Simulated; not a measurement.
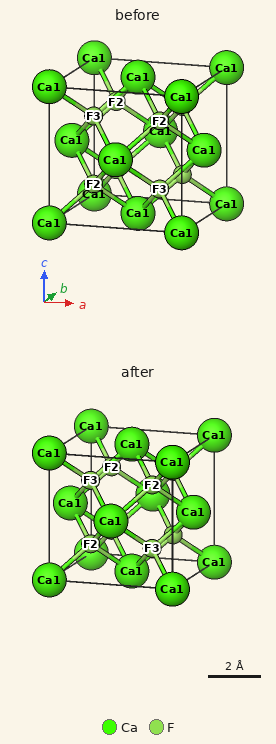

The structure of solid CaF$_{2}$ (set up in Fm-3m) before (top) and after (bottom) a relaxation, at one scale.

The picture is a ball-and-stick view of the conventional cell (4 times the calculation's cell), seen slightly off an axis. Lengths and directions refer to the drawn axes.

Case: relaxed at 30 GPa.

The calculation used DFT PBEsol, scalar-relativistic, plane waves, PAW. (plane-wave cutoff 420 eV; k-point mesh 8 × 8 × 8; occupations fixed; target pressure 30 GPa; no spin polarisation; cell and atoms relaxed; force threshold 0.001 eV/Å; at most 60 steps)

Q: What changed between the two?

A: After 7 accepted moves (10 points after the start) the energy has risen by 196 meV per atom. With the target pressure of 30 GPa, the enthalpy E + pV changes by −282 meV per atom. All forces vanish by symmetry, so only the cell relaxes. The pressure goes from 0.00 to 30.00 GPa. The SCF was repeated 3 times at an unchanged geometry on a basis and grid sized afresh for the cell, which shifted the energy by 3.1 meV per atom at most. No atom moves by more than 0.005 Å relative to the cell. Cell: a = b = c 5.421 → 5.048 Å (−6.9 %). Volume −19.2 %. Among the contacts that change: Ca1–F2 2.347 → 2.186 Å. The space group stays Fm-3m (No. 225). Cost: 10 s on 1 thread of Arm Neoverse V2 (shared host), peak memory 0.29 GiB.
